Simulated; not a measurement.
## Run report: C, single-point calculation

C (slab, 4 atoms in the cell), computed with DFT PBE+D3(BJ), scalar-relativistic, plane waves, PAW, PAW set soft_1, no spin polarisation.

The structure derives from an entry of the Crystallography Open Database.

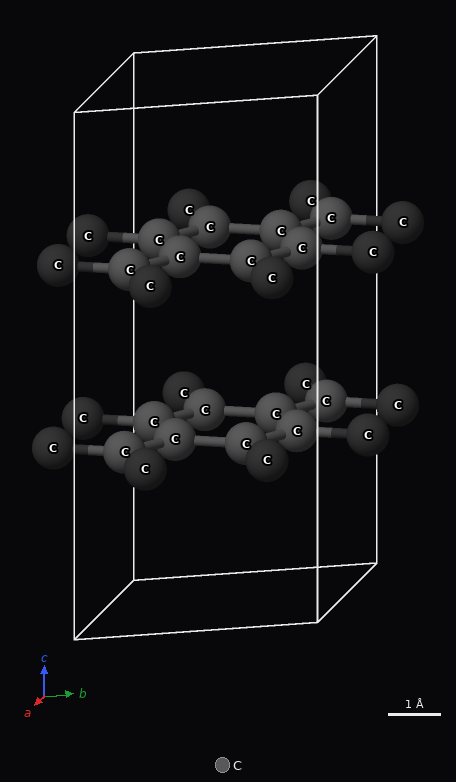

Fig. 1: The structure (ball-and-stick view of the 2 × 2 repeat of the cell, with the vacuum cut short, seen slightly off an axis; neighbours outside the cell are drawn fainter). An atom can appear more than once, as a periodic image.

### The input
```yaml
crystal:
  lattice:
    - [2.4656524409, 0.0, 0.0]
    - [-1.2328262205, 2.1353176508, 0.0]
    - [0.0, 0.0, 17.5000663883]
  atoms:
    - { symbol: C, position: [0.6666666667, 0.3333333333, 0.2571437784] }
    - { symbol: C, position: [0.3333333333, 0.6666666667, 0.2571418816] }
    - { symbol: C, position: [1.1666666667, 0.6666666667, 0.4605734749] }
    - { symbol: C, position: [1.5, 0.3333333333, 0.4605715781] }
basis:
  ecutwfc: 420
kpoints:
  mp_grid: { grid: [15, 15, 1] }
hamiltonian:
  xc: pbe
  pseudopotentials: { kind: paw, paw: { folder: soft_1 } }
  dispersion: d3bj
scf:
  occupations: { method: gaussian, width: 0.1 }
output:
  forces: true
  eigenvalues: true
  write_density: true
  write_potential: true
  elf: true
  volumetric_format: npy
efield:
  axis: 3
  dipole_correction: true
  ramp_width: 0.04
```

Run as:
```bash
dft run input.yaml --threads 1 --pin off --max-ram 3072MiB --backend cpu --events-out ev --progress --plain --runs-dir out
```

### Log
```
Warning: the atoms were moved onto the symmetric positions of the space group found under crystal.symmetry.tolerance 1.0e-5 (fractional; no operation is sought that the atoms, as they stand in a round, miss by more than twice it, and no atom is moved by as much as it), and the run uses the moved positions. Before a round's move an operation carried an atom to 3.32e-5 Å from where it should land, the largest such distance. Atom 0 (counting from 0) moved farthest, by 1.66e-5 Å; the longest move in fractions of the cell, of whichever atom, is 0.09 of the tolerance, in 1 round. To run the atoms as typed, lower crystal.symmetry.tolerance until the operations that they miss are no longer found, or set crystal.symmetry.detect: false (a key that needs symmetry detection or time reversal refuses this as the deck is read). The positions used, in the order of the run's atom list: position: [0.66666666665, 0.3333333333, 0.25714283]; position: [0.33333333335, 0.6666666667, 0.2571428300000001]; position: [1.1666666667, 0.6666666667, 0.46057252649999997]; position: [1.5, 0.3333333333, 0.46057252649999997]; The lattice was moved too: crystal.lattice keeps the space group found at crystal.symmetry.tolerance 1.0e-5 only nearly: the operation that it misses by the most changes a squared length by the fraction 4.68e-11. The run uses the lattice that is a stretch of the typed one, with no rotation, onto the one that keeps every operation to a double's rounding (on a very oblique basis the stretch itself rounds by more); the deck's lattice vector that moved farthest moved by 2.89e-11 Å. To run the lattice as typed, set crystal.symmetry.detect: false, as for the atoms. crystal.lattice made exact, in Å and degrees: [[2.4656524409, 2.8867535779013515e-11, 0.0], [-1.232826220475, 2.135317650785566, 0.0], [0.0, 0.0, 17.5000663883]]. Pasted over the deck's crystal.lattice, beside positions in fractional coordinates, it runs the same cell (given as lengths and angles, that cell in the form's own orientation, a rigid turn of the misfit's size from the one run here, for which a checkpoint.post_process_only pass over this run's state can be refused: where this run relaxes nothing, give such a pass this deck's own crystal.lattice, as typed; behind a relaxation, as crystal.lattice, the state's own cell, identity.cell in its checkpoint.json), and a matrix so pasted ends this notice, except on a very skew basis of the lattice, where the rounding of the pasted numbers themselves can read as a misfit: the cell is then moved again, and that move is told again. The lattice as run is in this notice's lattice.as_run_ang field (Run.prep()["deck_notices"] in Python, the deck_notice line of an events file, deck_notices of dft run --dry-run=json, or deck_notices in record.json in the deck's checkpoint.write directory).
Engine: dft, aarch64-unknown-linux-gnu
Pseudopotentials: kind: paw
Pseudopotential: C, paw, valence charge 4, recommended cutoff 420 eV (normal), [file]
Functional definition: PBE
  parameter kappa = 0.804
  parameter beta = 0.06672455060314922
  exchange = pbe_x(kappa = kappa, mu = beta*pi^2/3)
  correlation = pbe_c(beta = beta)
Crystal: 4 atoms, lattice volume = 92.137 Å³
Basis set: ecut = 420 eV, 1745 PW (Γ), exchange–correlation on 36×36×240 points (8 copies of the dense FFT grid, shifted against one another)
Bands: 12, of which v1, the nominal top of the filled ones, is band 8 counted from 1 (7 counted from 0)
Symmetry: 2 space group operations
k-points: 64 of 225 (time reversal used)
Non-local potential: C, projectors of the file, l = 0: 2, l = 1: 2, l = 2: 1
PAW form: soft (Blöchl's): semilocal exchange-correlation on the pseudo side does not see the compensation charge
PAW one-centre angular grid: C, 110 points (default); XC on 64 Gauss nodes
Initial density: superposition of atomic densities (neutral atoms: chi_scale 0, normalization atom)
Initial wavefunctions: pseudopotential atomic-orbital guess
Functional: x = pbe(κ = 0.804, μ = 0.2195149727645171), c = pbe(β = 0.06672455060314922)
SCF iter   1: F=—  HF=-1006.463659 eV  |F-HF|=—  |Δ(HF+E_count)|=         —  Δρ=7.90e-2  dr2=5.18e0  ethr=3.10e-3  p=0.000 e·Å  D=3.58e-7 V/Å  ΔV_dip=-0.00 eV  dr2_dipole=4.36e-8  V_vac-E_F(+/−)=8.26/8.26 eV  ⟨swp⟩=6.3  Hψ=5236  notcnv=0
efield: sawtooth ramp at fractional position 0.8389 (placed from the atoms, in the widest stretch of the axis that holds none; the zero of the levels goes with the place), width 0.0400; the density the first Hamiltonian is built on has a dipole p = 0.000 e·Å; the dipole correction subtracts the counter field D = 3.58e-7 V/Å, which shifts the + side's vacuum level by -0.00 eV against the − side's; the planar-averaged density in the ramp window peaks in size at 1.1e-6 e/Å³
preconditioner: auto → none  [insulator: Δε(μ)=0.304 eV  Ē_g=16.288 eV  σ=0.100 eV  W_gap=0.97  n_scr=10 (ndim 8)  ℏωp=15.5 eV  f_vac=0.563  D(μ)=0.03/eV (n_scr^D=0)  ε∞_Penn≈1.9]
SCF iter   2: F=—  HF=-1004.341292 eV  |F-HF|=—  |Δ(HF+E_count)|=    2.12e0  Δρ=2.86e-2  dr2=4.44e-1  ethr=3.10e-3  p=-0.000 e·Å  D=-2.07e-4 V/Å  ΔV_dip=0.00 eV  dr2_dipole=5.01e-7  V_vac-E_F(+/−)=5.16/5.15 eV  ⟨swp⟩=3.1  Hψ=2280  notcnv=0
SCF iter   3: F=—  HF=-1004.208714 eV  |F-HF|=—  |Δ(HF+E_count)|=   1.33e-1  Δρ=5.54e-3  dr2=1.01e-2  ethr=2.77e-3  p=0.000 e·Å  D=9.80e-4 V/Å  ΔV_dip=-0.02 eV  dr2_dipole=1.00e-5  V_vac-E_F(+/−)=4.25/4.27 eV  ⟨swp⟩=3.2  Hψ=1996  notcnv=0
SCF iter   4: F=—  HF=-1004.212537 eV  |F-HF|=—  |Δ(HF+E_count)|=   3.82e-3  Δρ=1.37e-3  dr2=9.50e-3  ethr=6.33e-5  p=-0.003 e·Å  D=-5.93e-3 V/Å  ΔV_dip=0.10 eV  dr2_dipole=3.59e-4  V_vac-E_F(+/−)=4.20/4.10 eV  ⟨swp⟩=2.8  Hψ=1584  notcnv=0
SCF iter   5: F=—  HF=-1004.209976 eV  |F-HF|=—  |Δ(HF+E_count)|=   2.56e-3  Δρ=2.55e-4  dr2=4.47e-4  ethr=5.94e-5  p=0.002 e·Å  D=4.27e-3 V/Å  ΔV_dip=-0.07 eV  dr2_dipole=1.88e-4  V_vac-E_F(+/−)=4.24/4.31 eV  ⟨swp⟩=2.2  Hψ=1179  notcnv=0
SCF iter   6: F=—  HF=-1004.209897 eV  |F-HF|=—  |Δ(HF+E_count)|=   7.90e-5  Δρ=1.62e-4  dr2=1.82e-5  ethr=2.80e-6  p=-0.000 e·Å  D=-4.39e-4 V/Å  ΔV_dip=0.01 eV  dr2_dipole=1.95e-6  V_vac-E_F(+/−)=4.27/4.27 eV  ⟨swp⟩=2.2  Hψ=1059  notcnv=0
SCF iter   7: F=—  HF=-1004.209914 eV  |F-HF|=—  |Δ(HF+E_count)|=   1.68e-5  Δρ=9.06e-5  dr2=2.23e-6  ethr=1.14e-7  p=-0.000 e·Å  D=-4.83e-5 V/Å  ΔV_dip=0.00 eV  dr2_dipole=2.77e-8  V_vac-E_F(+/−)=4.26/4.26 eV  ⟨swp⟩=2.8  Hψ=1323  notcnv=0
SCF iter   8: F=—  HF=-1004.209918 eV  |F-HF|=—  |Δ(HF+E_count)|=   3.89e-6  Δρ=8.30e-6  dr2=1.09e-7  ethr=1.40e-8  p=0.000 e·Å  D=1.18e-5 V/Å  ΔV_dip=-0.00 eV  dr2_dipole=2.75e-10  V_vac-E_F(+/−)=4.26/4.26 eV  ⟨swp⟩=2.1  Hψ=1246  notcnv=0
SCF iter   9: F=-1004.209918 eV  HF=-1004.209918 eV  |F-HF|=6.08e-9  |Δ(HF+E_count)|=   1.89e-8  Δρ=2.76e-6  dr2=1.09e-8  ethr=6.25e-10  p=-0.000 e·Å  D=-1.16e-6 V/Å  ΔV_dip=0.00 eV  dr2_dipole=1.03e-10  V_vac-E_F(+/−)=4.26/4.26 eV  ⟨swp⟩=12.8  Hψ=6795  notcnv=0
SCF 1 converged in 9 iterations: F = -1004.209918 eV  dr2 = 1.09e-8
  greatest PAW one-centre occupation: 0.673 electrons in one spin orbital (limit 2), on the C atom at site 3 (counted from 0), in its partial waves of l = 0
```

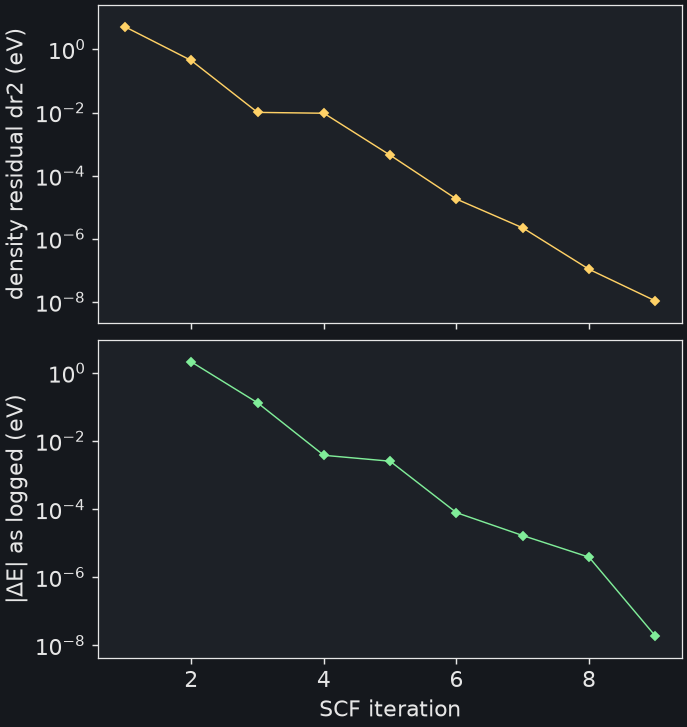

Fig. 2: Convergence of the self-consistent field: density residual dr2 and size of the energy change against the SCF iteration. The residual falls at every step.

```
WARN: The output density's exchange-correlation potential varies sharply where the density is thin. Do not read a vacuum level from v_tot or v_xc, or from such a field of the output density. On a cell that repeats whose density bears no net charge and no dipole along the vacuum's axis use v_es (v_loc + v_h of the components); under efield.dipole_correction with no amplitude use v_es + v_field, which holds any external_charges[].barrier, or the levels of the report's work_function block, which leave it out; under a non-zero efield.amplitude the vacuum is tilted and has no level; on a cell that repeats and bears such a dipole with no correction it is tilted too, and efield.dipole_correction with no amplitude gives each side of its ramp a level where efield: is served; in a cell that repeats whose density bears a net charge (total_charge, or a fill off its count) it is curved and has none; of a slab under crystal.periodic whose density bears no net charge use v_es, which has a level on each side, short of where the two are joined; of another it falls or rises all the way out and has none; of a slab beside external_charges read slab_vacuum_level instead, which it has where they leave it neutral. The grid or the basis barely resolves most such structure, and the values can differ between equally converged runs; as a rule a tighter scf.convergence.dr2_threshold does not remove it. Where the density itself ripples (under the LDA too) a higher basis.ecutwfc lessens it. The files hold the spikes' plane waves up to the density's cutoff. Files: v_tot_of_output_density and the like, and their columns of v_z.tsv (output.write_potential); v_xc_of_output_density and the like, and their columns of v_comp_z.tsv (output.write_potential_components). Measured: with its Gaussian average of σ = 0.25 Å subtracted twice, the exchange-correlation potential is over 0.1 eV at 1 of the grid points where the equally averaged density (valence and model cores) is under 1e-3 e/Å³, and 0.137 eV at the most among them, at an averaged density of 2.5e-7 e/Å³. The input density's (outcome.potential() and, of a run that writes arrays, v_tot and v_xc) is over 0.1 eV, so measured, at 1 points of its own thin density, 0.133 eV at the most. See output.write_potential in the manual, Limitations
SCF converged after 9 iterations
Free energy (F): -1004.209918 eV
Harris-Foulkes:  -1004.209918 eV  (|F-HF|=6.08e-9)
Internal energy: -1004.209900 eV  (E = F + TS)
E sigma→0 (E₀):  -1004.209909 eV
Entropy (-TS):   -0.000018 eV (-0.004 meV/atom)
Fermi energy:    0.066471 eV
Dipole field:    D = -0.000021 V/Å  (p = -0.000011 e·Å, saw-weighted, corrected)
Work function:   Φ+ = 4.2629 eV   Φ− = 4.2626 eV
Levels:          The Fermi level and band energies are counted from a zero that moves with the ramp; work functions are not
--- Per-component energies (eV) ---
  E_band       = -145.283024
  E_kinetic    = 353.957241
  E_local      = -5838.356351  (includes V_loc(G=0)·N_el)
  E_nonlocal   = 93.738383
  E_hartree    = 2753.978867
  E_xc         = -187.776681
  E_vxc        = -231.220996  (∫ρ·V_xc dr)
  E_paw        = -400.389857  (= ΣΔE_a)
  E_vpaw       = -31.360133  (= ΣTr[D̂ρ^β])
  E_aug_tail   = 0.000066  (compensation charges beyond the density's cutoff)
  E_efield     = 0.000000  (sawtooth field / dipole correction)
  E_vefield    = 0.000000  (∫n·V_field dr)
  E_ewald      = 2221.098808
  E_disp       = -0.460376  (pairwise vdW)
  E_smearing   = -0.000018  (= −TS)
  E_closure    = 0.000000  (closes the sum)
  Σ components = -1004.209918   (vs F -1004.209918, Δ=0.00e0)
--- Forces (eV/Å), atoms counted from 1 ---
  atom   1  C      0.00536176     0.00036160     0.00333513
  atom   2  C      0.00536176    -0.00036160     0.00333513
  atom   3  C     -0.00536191    -0.00036062    -0.00327695
  atom   4  C     -0.00536191     0.00036062    -0.00327695
  max |Σ_I F_I| component: 1.16e-4 eV/Å
--- Band table (eV; the first three rows and the last of 64) ---
  k-point 0: bands = ["-19.5055", "-19.4115", "-7.9106", "-7.1925", "-2.9738", "-2.9722", "-2.9672", "-2.9658", "3.4219", "3.8990", "4.7852", "6.4453"]
  k-point 1: bands = ["-19.4003", "-19.3069", "-7.7835", "-7.0684", "-3.4001", "-3.3897", "-3.1950", "-3.1897", "3.5633", "4.0417", "4.9278", "6.5773"]
  k-point 2: bands = ["-19.0852", "-18.9937", "-7.4045", "-6.6982", "-4.5320", "-4.5155", "-3.7595", "-3.7536", "3.9873", "4.4693", "5.3557", "6.9712"]
  k-point 63: bands = ["-15.7163", "-15.6441", "-10.1841", "-10.1409", "-8.2381", "-8.2076", "-3.5048", "-2.9275", "3.2844", "3.6936", "8.5995", "9.0693"]
```

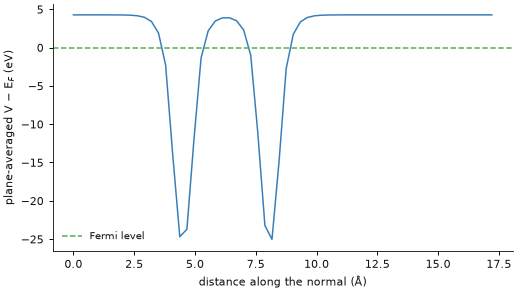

Fig. 3: Plane average of the electrostatic potential energy of an electron across the cell, from the Fermi level. The vacuum level lies 4.26 eV above the Fermi level.

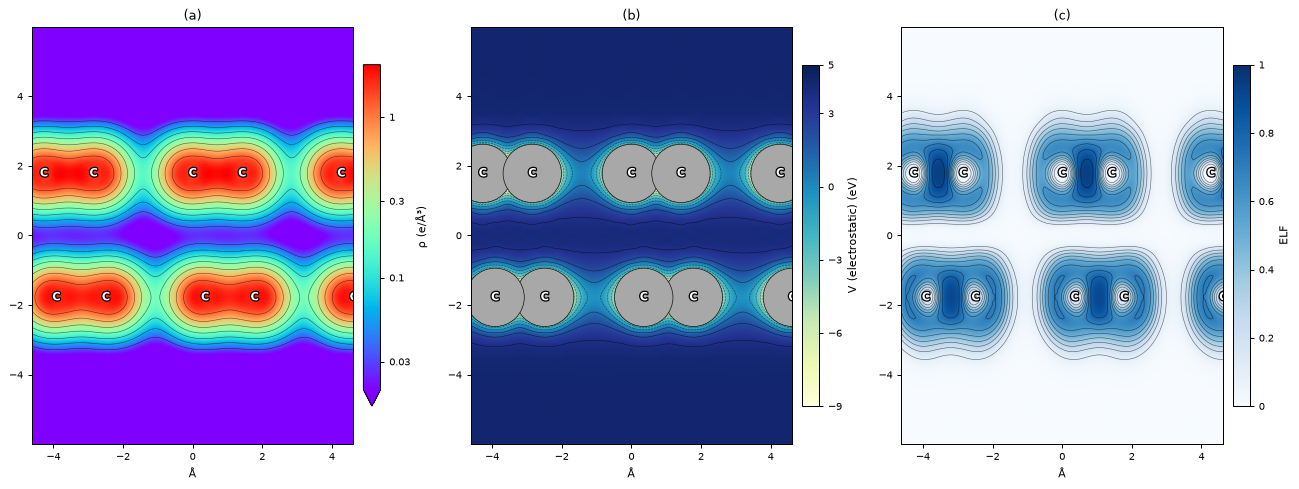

Fig. 4: (a) valence electron density; (b) electrostatic potential energy of an electron; (c) ELF on the (110) plane of the calculation cell, a cut from vacuum to vacuum. Grey discs, where drawn, cover atomic cores. Atoms in the plane: C. The density dies away to nearly zero in the vacuum. The plotted fields are those of the smooth pseudo-waves, so they aren't physical inside the PAW spheres.

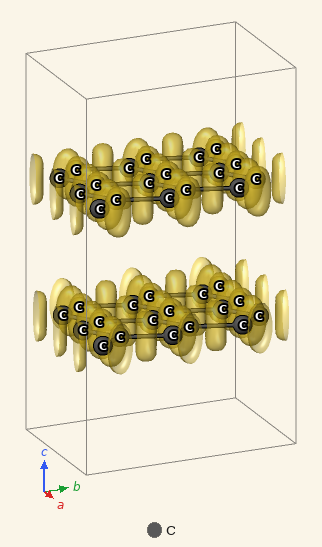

Fig. 5: Isosurface of the electron localisation function at 0.8 (yellow), seen slightly off an axis. Core shells and regions of very low density are left out. Sticks mark near contacts. Along the contacts the grid gives the following. C–C (1.42 Å): the ELF peaks at about 0.95 between the atoms, as expected for localised, shared-pair bonding.

### Results in brief

- outcome: converged
- electrons treated: 16
- free energy: −1004.2099 eV
- vacuum level above the Fermi level, top face: 4.26 eV
- vacuum level above the Fermi level, bottom face: 4.26 eV
- Fermi energy: 0.066 eV
- gap on the k-point mesh: 0.41 eV
- vacuum level above the Fermi level (upper face): 4.26 eV
- largest force (length of the vector): 0.006 eV/Å
- hardware: 1 thread of Arm Neoverse N1, 24 GiB of memory available, shared host
- wall time: 20 s
- peak memory: 0.36 GiB

### Notes

Warnings of the run: the structure was made exactly symmetric; the exchange-correlation potential is rough where the density is thin.
